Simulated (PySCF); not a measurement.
# What a change does: single-point calculation on Pb

System: Pb (Fm-3m, 1 atom in the cell).
Method of the first run: Kohn-Sham DFT of a periodic cell in Gaussian orbitals, PBE, DZVP-MOLOPT-SR/GTH-PBE, no spin polarisation (PySCF 2.14.0).

The structure derives from an entry of the Crystallography Open Database. Its volume is 0.94 times that of the source entry. Text and figures count atoms from 1; the logs count them from 0 in places.

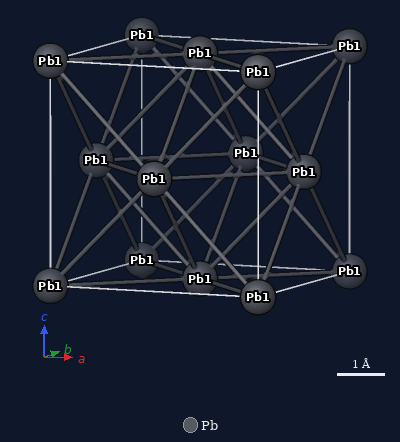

Fig. 1: The input geometry (ball-and-stick view of the cell 4 times as large as that of the calculation, set on its symmetry axes, seen slightly off an axis; atoms are numbered from 1 in the order of the input). Near neighbours in the crystal (not all of them lie inside the picture): Pb has 12 Pb at 3.43 Å.

The input, the first run:
```python
import json
import numpy as np
from pyscf.pbc import gto, scf, dft, df

cell = gto.Cell()
cell.a = '''
  0.0000000000    2.4244952108    2.4244952108
  2.4244952108    0.0000000000    2.4244952108
  2.4244952108    2.4244952108    0.0000000000'''
cell.atom = '''
Pb   0.0000000000    0.0000000000    0.0000000000'''
cell.unit = 'A'
cell.basis = 'DZVP-MOLOPT-SR-GTH-q4'
cell.pseudo = 'GTH-PBE-q4'
cell.ke_cutoff = 58  # hartree
cell.exp_to_discard = 0.02
cell.precision = 1e-08
cell.space_group_symmetry = True
cell.symmorphic = False
cell.max_memory = 2940  # MB
cell.verbose = 4
cell.build()

res = {}
kpts = cell.make_kpts([9, 9, 9], space_group_symmetry=True, time_reversal_symmetry=True)
cell.space_group_symmetry = False  # the mesh holds the operations; no search on the supercells of the integral code
mf = dft.KRKS(cell, kpts, xc='pbe')
mf = mf.multigrid_numint()
mf = mf.smearing(sigma=0.00183747, method='fermi')  # hartree
mf.conv_tol = 1e-07
mf.max_cycle = 60

mf.kernel()
res.update(converged=bool(mf.converged), e_tot=mf.e_tot, nelec=cell.nelectron, nao=cell.nao, mesh=list(map(int, cell.mesh)), a=cell.lattice_vectors().tolist(), coords=cell.atom_coords().tolist(),
           mo_energy=[np.real(x).tolist() for x in mf.mo_energy], mo_occ=[np.real(x).tolist() for x in mf.mo_occ])
res.update(e_free=mf.e_free, e_zero=mf.e_zero)
res.update(kpts=kpts.kpts_scaled_ibz.tolist(), weights=kpts.weights_ibz.tolist())
res['parts'] = {k: float(np.real(v)) for k, v in mf.scf_summary.items() if np.isscalar(v)}
json.dump(res, open('results.json', 'w'))
if not mf.converged:
    raise SystemExit('SCF not converged')

print('levels (eV)')
for i, kp in enumerate(res['kpts'][:40]):
    print('k %7.4f %7.4f %7.4f  ' % tuple(kp), ' '.join('%.3f' % (x * 27.211386) for x in res['mo_energy'][i][:7]))

mf = mf.to_khf()  # unfold to the whole mesh
kpts = mf.kpts
# Mulliken populations
dm, s = np.asarray(mf.make_rdm1()), np.asarray(mf.get_ovlp())
sites = cell.aoslice_by_atom()[:, 2:]
tot = np.einsum('kij,kji->i', dm, s).real / len(kpts)
res['mulliken'] = [cell.atom_charge(i) - tot[a0:a1].sum() for i, (a0, a1) in enumerate(sites)]
print('Mulliken charges', np.round(res['mulliken'], 5))
res['done'] = True
json.dump(res, open('results.json', 'w'))
```

Launched with:
```bash
OMP_NUM_THREADS=2 python -u run.py > log
```

Hardware: 2 threads of Arm Neoverse V2, 24 GiB of memory available, shared host.

Output, shortened to warnings, some set-up lines, iterations and results (the first run):
```
k-points in IBZ                         weights
[...]
cycle= 1 E= -3.57346607811834  delta_E= -0.0433  |g|= 0.0365  |ddm|= 9.67
cycle= 2 E= -3.57349432727451  delta_E= -2.82e-05  |g|= 0.000902  |ddm|= 0.374
cycle= 3 E= -3.5734941919158  delta_E= 1.35e-07  |g|= 3.81e-05  |ddm|= 0.00575
cycle= 4 E= -3.5734942009762  delta_E= -9.06e-09  |g|= 6.46e-08  |ddm|= 0.000431
    sigma = 0.00183747  Optimized mu = 0.226575644255  entropy = 0.0797491438567
nelec by numeric integration = 4.0000000000000036
    Total E(T) = -3.57349420096771  Free energy = -3.57364073762707  E0 = -3.57356746929739
Extra cycle  E= -3.57349420096771  delta_E= 8.49e-12  |g|= 1.73e-09  |ddm|= 3.17e-07
converged SCF energy = -3.57349420096771
levels (eV)
k  0.0000  0.0000  0.0000   -5.715 14.764 14.764 14.764 19.608 19.608 19.608
k  0.5556  0.5556  0.0000   -0.784 3.529 8.781 8.781 12.173 13.305 33.419
k  0.5556  0.5556  0.5556   -2.175 2.283 12.700 12.700 17.020 18.405 18.405
k  0.6667  0.6667  0.0000   -2.798 6.534 9.596 9.596 13.350 13.928 30.224
k  0.6667  0.6667  0.3333   -0.713 4.374 4.646 10.386 14.073 23.330 25.052
k  0.6667  0.6667  0.6667   -3.556 4.777 13.006 13.006 17.307 19.258 19.258
k  0.7778  0.4444  0.4444   -0.570 3.760 5.804 9.552 13.313 18.854 26.991
k  0.7778  0.5556  0.3333   -0.293 4.396 5.376 7.103 18.549 20.114 21.736
k  0.7778  0.7778  0.0000   -4.432 9.822 11.152 11.152 15.335 16.376 25.857
k  0.7778  0.7778  0.2222   -2.240 4.518 8.603 10.310 14.320 19.646 24.034
k  0.7778  0.7778  0.3333   -1.159 2.862 7.547 10.724 14.597 22.643 22.721
k  0.7778  0.7778  0.4444   -1.815 3.881 7.053 11.663 15.568 21.872 23.425
k  0.7778  0.7778  0.5556   -3.149 6.060 7.627 12.967 17.347 21.478 22.715
k  0.7778  0.7778  0.7778   -4.757 8.149 13.590 13.590 18.090 20.615 20.615
k  0.8889  0.4444  0.4444   -0.206 3.059 7.223 8.875 12.638 14.825 31.278
k  0.8889  0.5556  0.3333   -0.153 3.858 5.430 7.965 15.321 18.921 26.228
k  0.8889  0.5556  0.4444   -0.624 3.776 7.383 7.713 14.484 15.431 27.902
k  0.8889  0.5556  0.5556   -1.667 4.840 7.863 9.280 13.108 15.207 28.856
k  0.8889  0.6667  0.2222   -1.700 4.796 6.148 10.006 17.540 20.881 21.032
k  0.8889  0.6667  0.3333   -0.697 3.605 5.957 8.986 16.381 21.177 24.122
k  0.8889  0.6667  0.4444   -1.232 4.208 6.821 8.680 15.770 19.297 22.978
k  0.8889  0.6667  0.5556   -2.506 5.922 8.156 9.426 15.500 16.181 24.550
k  0.8889  0.6667  0.6667   -3.532 7.240 10.028 10.460 14.743 16.498 25.750
k  0.8889  0.7778  0.4444   -1.591 3.000 8.494 10.524 17.176 18.745 23.585
k  0.8889  0.7778  0.5556   -2.917 5.302 8.661 11.405 17.246 19.645 21.401
k  0.8889  0.7778  0.6667   -4.104 7.990 9.640 12.591 17.811 18.012 22.124
k  0.8889  0.8889 -0.0000   -5.415 12.868 13.249 13.249 17.757 21.720 21.855
k  0.8889  0.8889  0.1111   -4.843 9.458 12.293 12.911 17.594 19.710 22.133
k  0.8889  0.8889  0.2222   -3.785 6.000 11.742 11.971 16.843 20.180 21.848
k  0.8889  0.8889  0.3333   -2.395 3.184 11.056 11.678 16.374 19.925 20.338
k  0.8889  0.8889  0.4444   -1.709 2.139 10.426 12.107 16.702 19.431 19.728
[...]
```

The input of the second run differs as follows (lines with − go, lines with + come):
```diff
-  0.0000000000    2.4244952108    2.4244952108
-  2.4244952108    0.0000000000    2.4244952108
-  2.4244952108    2.4244952108    0.0000000000'''
+  0.0000000000    2.4415696833    2.4415696833
+  2.4415696833    0.0000000000    2.4415696833
+  2.4415696833    2.4415696833    0.0000000000'''
```

How does the second run compare with the first run?

With the same functional and potentials, the second run lies 20.8 meV per atom lower. The volume per atom goes from 28.50 to 29.11 Å³. The number of SCF iterations is the same.

Output, shortened to warnings, some set-up lines, iterations and results (the second run):
```
k-points in IBZ                         weights
[...]
cycle= 1 E= -3.57424484048185  delta_E= -0.0491  |g|= 0.0371  |ddm|= 9.54
cycle= 2 E= -3.57427376873543  delta_E= -2.89e-05  |g|= 0.00092  |ddm|= 0.353
cycle= 3 E= -3.57427365461629  delta_E= 1.14e-07  |g|= 3.88e-05  |ddm|= 0.00548
cycle= 4 E= -3.57427366268368  delta_E= -8.07e-09  |g|= 6.95e-08  |ddm|= 0.000407
    sigma = 0.00183747  Optimized mu = 0.219054104936  entropy = 0.0722310673088
nelec by numeric integration = 4.0000000000000036
    Total E(T) = -3.57427366267346  Free energy = -3.57440638509271  E0 = -3.57434002388308
Extra cycle  E= -3.57427366267346  delta_E= 1.02e-11  |g|= 1.74e-09  |ddm|= 2.95e-07
converged SCF energy = -3.57427366267346
levels (eV)
k  0.0000  0.0000  0.0000   -5.777 14.331 14.331 14.331 19.237 19.237 19.237
k  0.5556  0.5556 -0.0000   -0.989 3.363 8.531 8.531 11.891 13.025 32.780
k  0.5556  0.5556  0.5556   -2.341 2.159 12.336 12.336 16.597 18.058 18.058
k  0.6667  0.6667 -0.0000   -2.929 6.265 9.326 9.326 13.068 13.643 29.571
k  0.6667  0.6667  0.3333   -0.931 4.203 4.481 10.096 13.775 22.834 24.542
k  0.6667  0.6667  0.6667   -3.670 4.580 12.636 12.636 16.885 18.891 18.891
k  0.7778  0.4444  0.4444   -0.792 3.603 5.616 9.283 13.024 18.455 26.449
k  0.7778  0.5556  0.3333   -0.529 4.228 5.196 6.897 18.122 19.717 21.306
k  0.7778  0.7778 -0.0000   -4.521 9.471 10.844 10.844 15.035 16.065 25.303
k  0.7778  0.7778  0.2222   -2.392 4.325 8.339 10.021 14.028 19.229 23.555
k  0.7778  0.7778  0.3333   -1.361 2.734 7.305 10.424 14.296 22.197 22.212
k  0.7778  0.7778  0.4444   -1.985 3.712 6.826 11.337 15.248 21.444 22.891
k  0.7778  0.7778  0.5556   -3.273 5.819 7.401 12.601 16.992 21.059 22.201
k  0.7778  0.7778  0.7778   -4.840 7.879 13.205 13.205 17.664 20.210 20.210
k  0.8889  0.4444  0.4444   -0.449 2.927 7.009 8.622 12.351 14.508 30.643
k  0.8889  0.5556  0.3333   -0.399 3.709 5.253 7.736 14.982 18.523 25.695
k  0.8889  0.5556  0.4444   -0.839 3.608 7.163 7.492 14.149 15.113 27.335
k  0.8889  0.5556  0.5556   -1.835 4.624 7.637 9.018 12.821 14.884 28.276
k  0.8889  0.6667  0.2222   -1.871 4.592 5.952 9.731 17.156 20.454 20.612
k  0.8889  0.6667  0.3333   -0.917 3.462 5.752 8.736 16.025 20.737 23.637
k  0.8889  0.6667  0.4444   -1.422 4.028 6.602 8.439 15.427 18.890 22.516
k  0.8889  0.6667  0.5556   -2.647 5.674 7.920 9.167 15.160 15.851 24.043
k  0.8889  0.6667  0.6667   -3.644 6.969 9.736 10.169 14.451 16.157 25.225
k  0.8889  0.7778  0.4444   -1.774 2.861 8.227 10.238 16.813 18.354 23.075
k  0.8889  0.7778  0.5556   -3.048 5.088 8.400 11.090 16.891 19.222 20.973
k  0.8889  0.7778  0.6667   -4.202 7.704 9.373 12.232 17.449 17.659 21.649
k  0.8889  0.8889  0.0000   -5.484 12.460 12.881 12.881 17.421 21.292 21.403
k  0.8889  0.8889  0.1111   -4.924 9.154 11.953 12.535 17.238 19.337 21.648
k  0.8889  0.8889  0.2222   -3.891 5.774 11.416 11.620 16.514 19.723 21.410
k  0.8889  0.8889  0.3333   -2.547 3.031 10.730 11.351 16.052 19.454 19.938
k  0.8889  0.8889  0.4444   -1.895 2.027 10.120 11.765 16.366 19.056 19.262
[...]
```

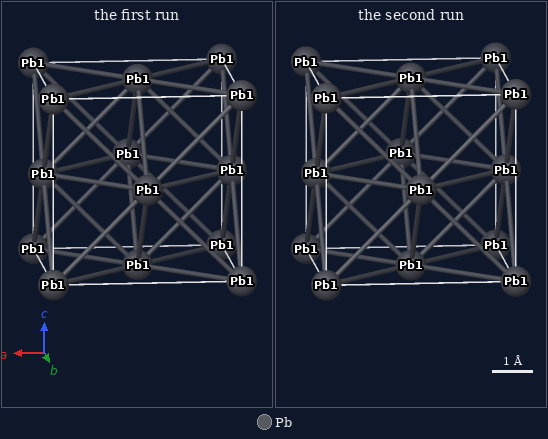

Fig. 2: The two input geometries at one scale (ball-and-stick view of the cell 4 times as large as that of the calculation, set on its symmetry axes, seen at an oblique angle). No atom moves by more than 0.005 Å relative to the cell. Cell: a = b = c 4.849 → 4.883 Å (+0.7 %). Volume +2.1 %. Among the contacts that change: Pb1–Pb1 3.429 → 3.453 Å.

The two runs side by side:

| quantity | the first run | the second run |
| --- | --- | --- |
| outcome | converged | converged |
| free energy per atom (eV) | −97.2437 | −97.2646 |
| energy per atom, smearing taken to zero (eV) | −97.2417 | −97.2627 |
| gap on the mesh (eV) | 0.00 | 0.00 |
| volume per atom (Å³) | 28.50 | 29.11 |
| SCF iterations | 4 | 4 |
| irreducible k-points | 35 | 35 |
| basis functions | 13 | 13 |
| wall time (shared host) | 63 s | 60 s |

For both runs: Spin–orbit coupling is left out, which matters for Pb.
